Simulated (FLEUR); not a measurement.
# KBr (Fm-3m) in FLEUR: notebook

The runs below take KBr through equation of state, with PBEsol.

Program: FLEUR MaX-R8.1 (later development tree). These are calculated values, not measurements. Logs are shortened: lines on timing, memory, paths and dates and some standing lists are left out, and cuts for length are marked.

## (1) The crystal as given

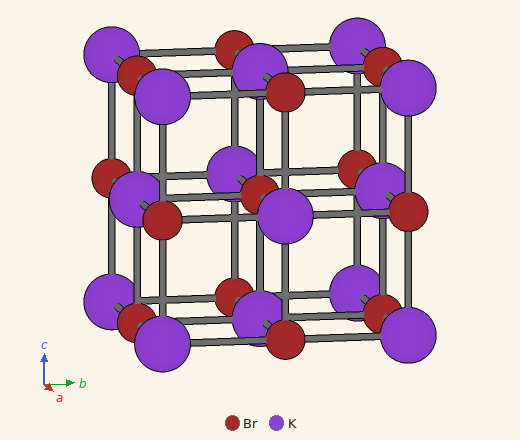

The structure, seen slightly off an axis (bromine red, potassium purple).

## (2) Equation of state, PBEsol, 33.78 Å³/atom (volume scaled by 0.94)

The input, inp.xml:

```xml
<?xml version="1.0" encoding="UTF-8" standalone="no"?>
<fleurInput fleurInputVersion="0.39">
   <comment>
      KBr                                                                                                 
   </comment>
   <calculationSetup>
      <cutoffs Kmax="4.1" Gmax="12.7" GmaxXC="12.7" numbands="0"/>
      <scfLoop itmax="60" minDistance="0.00001" maxIterBroyd="15" imix="Anderson" alpha="0.05" precondParam="0.0" spinf="2.0" sdNocoIR="T"/>
      <coreElectrons ctail="T" frcor="F" kcrel="0" coretail_lmax="0"/>
      <xcFunctional name="PBEs" relativisticCorrections="F"/>
      <magnetism jspins="1"/>
      <soc l_soc="F" theta="0.0" phi="0.0" spav="F"/>
      <expertModes spex="0" secvar="F"/>
      <geometryOptimization l_f="F" forcealpha="1.0" forcemix="BFGS" epsdisp="0.00001" epsforce="0.00001"/>
      <ldaU l_linMix="F" mixParam="0.05" spinf="1.0"/>
   </calculationSetup>
   <cell>
      <bzIntegration valenceElectrons="26.0" mode="hist" fermiSmearingEnergy="0.00183747">
         <kPointListSelection listName="default-1"/>
         <!-- k-points included here -->
         <xi:include xmlns:xi="http://www.w3.org/2001/XInclude" href="kpts.xml"> </xi:include>
      </bzIntegration>
      <!-- symmetry operations included here -->
      <xi:include xmlns:xi="http://www.w3.org/2001/XInclude" href="sym.xml"> </xi:include>
      <bulkLattice scale="0.9795861087">
         <bravaisMatrix>
            <row-1>    0.0000000000000000     6.2360962111799996     6.2360962111799996</row-1>
            <row-2>    6.2360962111799996     0.0000000000000000     6.2360962111799996</row-2>
            <row-3>    6.2360962111799996     6.2360962111799996     0.0000000000000000</row-3>
         </bravaisMatrix>
      </bulkLattice>
   </cell>
   <atomSpecies>
      <species name="Bromine (Br)" element="Br" atomicNumber="35">
         <mtSphere radius="2.66" gridPoints="879" logIncrement="0.014"/>
         <atomicCutoffs lmax="10" lnonsphr="10"/>
         <electronConfig flipSpins="F">
            <coreConfig>(1s1/2) (2s1/2) (2p1/2) (2p3/2) (3s1/2) (3p1/2) (3p3/2)</coreConfig>
            <valenceConfig>(3d3/2) (3d5/2) (4s1/2) (4p1/2) (4p3/2)</valenceConfig>
            <stateOccupation state="(4p1/2)" spinUp="0.833333" spinDown="0.833333"/>
            <stateOccupation state="(4p3/2)" spinUp="1.666667" spinDown="1.666667"/>
         </electronConfig>
         <energyParameters s="4" p="4" d="4" f="4"/>
         <lo type="SCLO" l="2" n="3" eDeriv="0"/>
         <lo type="SCLO" l="2" n="3" eDeriv="1"/>
         <lo type="SCLO" l="0" n="4" eDeriv="2"/>
         <lo type="SCLO" l="1" n="4" eDeriv="2"/>
         <lo type="SCLO" l="3" n="4" eDeriv="2"/>
      </species>
      <species name="Potassium (K)" element="K" atomicNumber="19">
         <mtSphere radius="2.66" gridPoints="879" logIncrement="0.014"/>
         <atomicCutoffs lmax="10" lnonsphr="10"/>
         <electronConfig flipSpins="F">
            <coreConfig>(1s1/2) (2s1/2) (2p1/2) (2p3/2)</coreConfig>
            <valenceConfig>(3s1/2) (3p1/2) (3p3/2) (4s1/2)</valenceConfig>
            <stateOccupation state="(4s1/2)" spinUp="0.500000" spinDown="0.500000"/>
         </electronConfig>
         <energyParameters s="4" p="3" d="3" f="4"/>
         <lo type="SCLO" l="0" n="3" eDeriv="0"/>
         <lo type="HELO" l="1" n="4" eDeriv="0"/>
         <lo type="HELO" l="1" n="4" eDeriv="1"/>
         <lo type="SCLO" l="2" n="3" eDeriv="2"/>
         <lo type="SCLO" l="3" n="4" eDeriv="2"/>
      </species>
   </atomSpecies>
   <atomGroups>
      <atomGroup species="Bromine (Br)">
         <relPos label="                   1">1.000/2.000 1.000/2.000 1.000/2.000</relPos>
         <force calculate="T" relaxXYZ="TTT"/>
      </atomGroup>
      <atomGroup species="Potassium (K)">
         <relPos label="                   2">.0000000000 .0000000000 .0000000000</relPos>
         <force calculate="T" relaxXYZ="TTT"/>
      </atomGroup>
   </atomGroups>
   <output dos="F" band="F" slice="F">
      <checks vchk="F" cdinf="F"/>
      <bandDOS minEnergy="-.5*Htr" maxEnergy="0.5*Htr" sigma="0.015" storeEVData="T"/>
      <vacuumDOS vacdos="F" integ="F" star="F" nstars="0" locx1="0.0" locy1="0.0" locx2="0.0" locy2="0.0" nstm="0" tworkf="0.0"/>
      <unfoldingBand unfoldBand="F" supercellX="1" supercellY="1" supercellZ="1"/>
      <plotting iplot="0" polar="F">
         <plot TwoD="T" vec1="  1.0  0.0  0.0" vec2="  0.0  1.0  0.0" vec3="  0.0  0.0  1.0" zero="  0.0  0.0  0.0" file="plot"/>
      </plotting>
      <chargeDensitySlicing numkpt="0" minEigenval="0.0" maxEigenval="0.0" nnne="0" pallst="F"/>
      <specialOutput eonly="F"/>
      <moessbauerParams electricFieldGradient="T" isomerShift="T" coreHyperfine="T" valenceHyperfine="T"/>
      <magneticCircularDichroism mcd="F" energyLo="-10.0" energyUp="0.0"/>
   </output>
  <!-- We include the file relax.xml here to enable relaxations (see documentation) -->
  <xi:include xmlns:xi="http://www.w3.org/2001/XInclude" href="relax.xml"> <xi:fallback/> </xi:include>
</fleurInput>
```

Potentials or basis: all-electron, FLAPW.

Launch:

```sh
$ inpgen -f crystal.txt -profile fastHighL
$ # inp.xml edited to the form shown
$ fleur_MPI
```

Standard output:

```text
Welcome to FLEUR        (www.flapw.de)
      MaX-Release 8.1          (www.max-centre.eu)

 ========== k-point set info ==========
 Selected k-point list: default-1
 k-point list type: mesh
 7 x 7 x 7
 Number of k points: 20

 ------------Calculation Setup---------------------------
 Number of MPI-tasks      :            1
 Number of PE/node        :            1
 Number of OMP-threads    :            1
 Most efficient MPI parallelization for:
           1           2           4           5          10          20
 Additional eigenvalue parallelization possible
 Number of basis functions:          611
 Approximate size of matrices (H+S) per k-point:         0.006 GB
 --------------------------------------------------------
 Iteration:     1   Distance:       2.86149771 me/bohr^3
 Iteration:     2   Distance:       2.58085528 me/bohr^3
 Iteration:     3   Distance:       1.28377518 me/bohr^3
 Iteration:     4   Distance:       0.55155235 me/bohr^3
 Iteration:     5   Distance:       0.51549429 me/bohr^3
 Iteration:     6   Distance:       0.08724355 me/bohr^3
 Iteration:     7   Distance:       0.05935821 me/bohr^3
 Iteration:     8   Distance:       0.02330413 me/bohr^3
 Iteration:     9   Distance:       0.02417253 me/bohr^3
 Iteration:    10   Distance:       0.00262676 me/bohr^3
 Iteration:    11   Distance:       0.00026008 me/bohr^3
 Iteration:    12   Distance:       0.00023831 me/bohr^3
 Iteration:    13   Distance:       0.00002078 me/bohr^3
 Iteration:    14   Distance:       0.00000483 me/bohr^3

 ********************************************************************
 Run finished successfully
 Stop message:
   all done
 ********************************************************************
```

out.xml (last iteration):

```text
<iteration numberForCurrentRun="   14" overallNumber="   14">
         <energyParameters units="Htr">
            <atomicEP atomType="1" spin="1" branch="4s" branchLowest="-8.41" branchHighest="-0.24" value="-0.4424561150"/>
            <atomicEP atomType="1" spin="1" branch="4p" branchLowest="-6.04" branchHighest="0.38" value="-0.0125688337"/>
            <atomicEP atomType="1" spin="1" branch="4d" branchLowest="-2.13" branchHighest="1.41" value="0.3457055396"/>
            <atomicEP atomType="1" spin="1" branch="4f" branchLowest="-9.99" branchHighest="2.36" value="0.5238815578"/>
            <loAtomicEP atomType="1" spin="1" branch="3d" branchLowest="-9.99" branchHighest="-2.13" value="-2.1252481419"/>
            <loAtomicEP atomType="1" spin="1" branch="3d" branchLowest="-9.99" branchHighest="-2.13" value="-2.1252481419"/>
            <loAtomicEP atomType="1" spin="1" branch="4s" branchLowest="-8.41" branchHighest="-0.24" value="-0.4424561150"/>
            <loAtomicEP atomType="1" spin="1" branch="4p" branchLowest="-6.04" branchHighest="0.38" value="-0.0177710632"/>
            <loAtomicEP atomType="1" spin="1" branch="4f" branchLowest="-9.99" branchHighest="2.36" value="0.5238836862"/>
            <atomicEP atomType="2" spin="1" branch="4s" branchLowest="-0.94" branchHighest="2.09" value="0.2251917185"/>
            <atomicEP atomType="2" spin="1" branch="3p" branchLowest="-9.98" branchHighest="-0.29" value="-0.3914130262"/>
            <atomicEP atomType="2" spin="1" branch="3d" branchLowest="-9.99" branchHighest="0.72" value="0.3396688035"/>
            <atomicEP atomType="2" spin="1" branch="4f" branchLowest="-9.99" branchHighest="2.51" value="0.5727699245"/>
            <loAtomicEP atomType="2" spin="1" branch="3s" branchLowest="-12.66" branchHighest="-0.94" value="-0.9979103313"/>
            <heloAtomicEP atomType="2" spin="1" branch="4p" branchLowest="1.65" branchHighest="1.65" value="1.6459956380"/>
            <heloAtomicEP atomType="2" spin="1" branch="4p" branchLowest="1.65" branchHighest="1.65" value="1.6459956380"/>
            <loAtomicEP atomType="2" spin="1" branch="3d" branchLowest="-9.99" branchHighest="0.72" value="0.3396024210"/>
            <loAtomicEP atomType="2" spin="1" branch="4f" branchLowest="-9.99" branchHighest="2.51" value="0.5727719654"/>
         </energyParameters>
         <eigenvalues>
            <eigenvaluesAt spin="1" ikpt="1" k_x="0.00000000" k_y="0.00000000" k_z="0.00000000">
                      -2.1278097993       -2.1278097993       -2.1277591366       -2.1277591366       -2.1277591366
                      -0.9981766608       -0.4436010078       -0.3936316364       -0.3936316364       -0.3936316364
                       0.0118363144        0.0118363144        0.0118363144        0.1749685832        0.2885623155
                       0.2885623155        0.2885623155        0.3208042204        0.3208042204        0.4352799270
                       0.5749003571
            </eigenvaluesAt>
            <eigenvaluesAt spin="1" ikpt="2" k_x="0.00000000" k_y="0.00000000" k_z="0.14285714">
[... 46 lines left out ...]
         </coreStates>
         <allElectronCharges>
            <spinDependentCharge spin="1" total="54.0000000" interstitial="1.9902632" mtSpheres="52.0097368"/>
            <totalCharge value="53.9999999963"/>
         </allElectronCharges>
         <moessbauerParams unitsHFF="kG" unitsIS="e/bohr^3" unitsEFG="Htr/bohr^2">
            <coreIsomerShift atomType="1" isTotal="44555.85547">
               <shell n="1" l="0" isomerShift="39731.29004"/>
               <shell n="2" l="0" isomerShift="4111.52360"/>
               <shell n="2" l="1" isomerShift="44.20360"/>
               <shell n="3" l="0" isomerShift="661.60516"/>
               <shell n="3" l="1" isomerShift="7.23306"/>
            </coreIsomerShift>
            <coreIsomerShift atomType="2" isTotal="5141.64022">
               <shell n="1" l="0" isomerShift="4747.86203"/>
               <shell n="2" l="0" isomerShift="392.74509"/>
               <shell n="2" l="1" isomerShift="1.03311"/>
            </coreIsomerShift>
            <isomerShift atomType="1" nucleusRadius="0.0001017" averageDensity="44625.67223"/>
            <isomerShift atomType="2" nucleusRadius="0.0000802" averageDensity="5189.05185"/>
            <electricFieldGradient atomType="1" VXX="0.00000" VYY="0.00000" VZZ="0.00000" asymParam="0.00000">
            </electricFieldGradient>
            <electricFieldGradient atomType="2" VXX="0.00000" VYY="0.00000" VZZ="0.00000" asymParam="0.00000">
            </electricFieldGradient>
         </moessbauerParams>
         <totalEnergy                                    value="    -3206.3879593922" units="Htr">
            <sumOfEigenvalues                            value="    -1861.3684595664">
               <coreElectrons value="-1834.7919155510"/>
               <valenceElectrons value="-26.5765440154"/>
            </sumOfEigenvalues>
            <densityCoulombPotentialIntegral value="-4976.0841116408"/>
            <densityEffectivePotentialIntegral value="-5137.6227625879"/>
            <chargeDenXCDenIntegral value="-123.2295251815"/>
            <FockExchangeEnergyValence value="0.0000000000"/>
            <FockExchangeEnergyCore value="0.0000000000"/>
            <atomTypeDependentContributions atomType="1">
               <electronNucleiInteractionDifferentMTs value="3143.5085399433"/>
               <MadelungTerm value="-8.8180434526"/>
            </atomTypeDependentContributions>
            <atomTypeDependentContributions atomType="2">
               <electronNucleiInteractionDifferentMTs value="713.7591722528"/>
               <MadelungTerm value="-5.2849257630"/>
            </atomTypeDependentContributions>
            <tkbTimesEntropy value="0.0000000000"/>
            <freeEnergy value="-3206.3879593922"/>
            <extrapolationTo0K value="-3206.3879593922"/>
         </totalEnergy>
         <densityConvergence units="me/bohr^3">
            <chargeDensity spin="1" distance="0.0000048307"/>
         </densityConvergence>
      </iteration>
```

It took 50 s on 1 thread of Arm Neoverse V2, shared host; peak memory 0.07 GiB.

What came out:

- Free energy: -87250.2612 eV
- Band gap on the k mesh: 4.44 eV, direct
- Valence electrons inside the program's atomic spheres: Br 16.16; K 7.85 (radii Br 2.66, K 2.66 bohr)

## (3) Equation of state, PBEsol, 34.50 Å³/atom (volume scaled by 0.96)

inp.xml, as its differences from that of step 2:

```diff
@@ -24,3 +24,3 @@
       <xi:include xmlns:xi="http://www.w3.org/2001/XInclude" href="sym.xml"> </xi:include>
-      <bulkLattice scale="0.9795861087">
+      <bulkLattice scale="0.9864848297">
          <bravaisMatrix>
```

Potentials or basis: all-electron, FLAPW.

Launch:

```sh
$ inpgen -f crystal.txt -profile fastHighL
$ # inp.xml edited to the form shown
$ fleur_MPI
```

Run time: 53 s. Hardware: 1 thread of Arm Neoverse V2, shared host; peak memory 0.07 GiB.

It converged, with:

```yaml
Free_energy: -87250.2655 eV
Band_gap_on_the_k_mesh: 4.38 eV, direct
Valence_electrons_inside_the_program's_atomic_spheres: Br 16.15; K 7.85 (radii Br 2.66, K 2.66 bohr)
```

## (4) Equation of state, PBEsol, 35.22 Å³/atom (volume scaled by 0.98)

inp.xml, as its differences from that of step 3:

```diff
@@ -24,3 +24,3 @@
       <xi:include xmlns:xi="http://www.w3.org/2001/XInclude" href="sym.xml"> </xi:include>
-      <bulkLattice scale="0.9864848297">
+      <bulkLattice scale="0.9932883884">
          <bravaisMatrix>
```

Launch:

```sh
$ inpgen -f crystal.txt -profile fastHighL
$ # inp.xml edited to the form shown
$ fleur_MPI
```

Run time: 57 s. Hardware: 1 thread of Arm Neoverse V2, shared host; peak memory 0.07 GiB.

The run converged. Its results:

| Quantity | Value |
| --- | --- |
| Free energy | -87250.2666 eV |
| Band gap on the k mesh | 4.33 eV, direct |
| Valence electrons inside the program's atomic spheres | Br 16.15; K 7.84 (radii Br 2.66, K 2.66 bohr) |

## (5) Equation of state, PBEsol, 35.94 Å³/atom

inp.xml, as its differences from that of step 4:

```diff
@@ -24,3 +24,3 @@
       <xi:include xmlns:xi="http://www.w3.org/2001/XInclude" href="sym.xml"> </xi:include>
-      <bulkLattice scale="0.9932883884">
+      <bulkLattice scale="1.0000000000">
          <bravaisMatrix>
```

Launch:

```sh
$ inpgen -f crystal.txt -profile fastHighL
$ # inp.xml edited to the form shown
$ fleur_MPI
```

It took 59 s on 1 thread of Arm Neoverse V2, shared host; peak memory 0.07 GiB.

It converged, with:

| Quantity | Value |
| --- | --- |
| Free energy | -87250.2649 eV |
| Band gap on the k mesh | 4.28 eV, direct |
| Valence electrons inside the program's atomic spheres | Br 16.14; K 7.83 (radii Br 2.66, K 2.66 bohr) |

## (6) Equation of state, PBEsol, 36.66 Å³/atom (volume scaled by 1.02)

inp.xml, as its differences from that of step 5:

```diff
@@ -24,3 +24,3 @@
       <xi:include xmlns:xi="http://www.w3.org/2001/XInclude" href="sym.xml"> </xi:include>
-      <bulkLattice scale="1.0000000000">
+      <bulkLattice scale="1.0066227096">
          <bravaisMatrix>
```

Potentials or basis: all-electron, FLAPW.

Launch:

```sh
$ inpgen -f crystal.txt -profile fastHighL
$ # inp.xml edited to the form shown
$ fleur_MPI
```

Run time: 61 s. Hardware: 1 thread of Arm Neoverse V2, shared host; peak memory 0.07 GiB.

Results (log left out):

```yaml
Free_energy: -87250.2607 eV
Band_gap_on_the_k_mesh: 4.23 eV, direct
Valence_electrons_inside_the_program's_atomic_spheres: Br 16.14; K 7.83 (radii Br 2.66, K 2.66 bohr)
```

Caveat: an odd mesh through Γ misses points on the zone boundary, where band edges often lie.

## (7) Equation of state, PBEsol, 37.37 Å³/atom (volume scaled by 1.04)

inp.xml, as its differences from that of step 6:

```diff
@@ -24,3 +24,3 @@
       <xi:include xmlns:xi="http://www.w3.org/2001/XInclude" href="sym.xml"> </xi:include>
-      <bulkLattice scale="1.0066227096">
+      <bulkLattice scale="1.0131594038">
          <bravaisMatrix>
```

Launch:

```sh
$ inpgen -f crystal.txt -profile fastHighL
$ # inp.xml edited to the form shown
$ fleur_MPI
```

Wall time 62 s (1 thread of Arm Neoverse V2, shared host); peak memory 0.07 GiB.

It converged, with:

| Item | Value |
| --- | --- |
| Free energy | -87250.2544 eV |
| Band gap on the k mesh | 4.19 eV, direct |
| Valence electrons inside the program's atomic spheres | Br 16.13; K 7.82 (radii Br 2.66, K 2.66 bohr) |

Caveat: an odd mesh through Γ misses points on the zone boundary, where band edges often lie.

## (8) Equation of state, PBEsol, 38.09 Å³/atom (volume scaled by 1.06)

inp.xml, as its differences from that of step 7:

```diff
@@ -24,3 +24,3 @@
       <xi:include xmlns:xi="http://www.w3.org/2001/XInclude" href="sym.xml"> </xi:include>
-      <bulkLattice scale="1.0131594038">
+      <bulkLattice scale="1.0196128224">
          <bravaisMatrix>
```

Launch:

```sh
$ inpgen -f crystal.txt -profile fastHighL
$ # inp.xml edited to the form shown
$ fleur_MPI
```

Wall time 75 s (1 thread of Arm Neoverse V2, shared host); peak memory 0.07 GiB.

The run converged. Its results:

```
Free energy                                           : -87250.2461 eV
Band gap on the k mesh                                : 4.15 eV, direct
Valence electrons inside the program's atomic spheres : Br 16.13; K 7.82 (radii Br 2.66, K 2.66 bohr)
```

Caveat: an odd mesh through Γ misses points on the zone boundary, where band edges often lie.

## (9) Equation of state, PBEsol

Potentials or basis: all-electron, FLAPW.

No new run: the results of the series are fitted here.

Results:

```
Equilibrium volume                      : 35.13 Å³/atom
Bulk modulus                            : 15.4 GPa
Pressure derivative of the bulk modulus : 5.0
```

Energy against volume, from the lowest point:
```
volume (Å³/atom)  energy (meV/atom)
          33.781               2.67
          34.500               0.55
          35.218               0.00
          35.937               0.84
          36.656               2.92
          37.374               6.09
          38.093              10.23
```

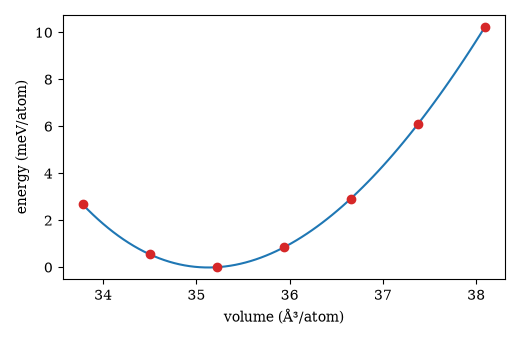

Energy against volume with the fitted curve.
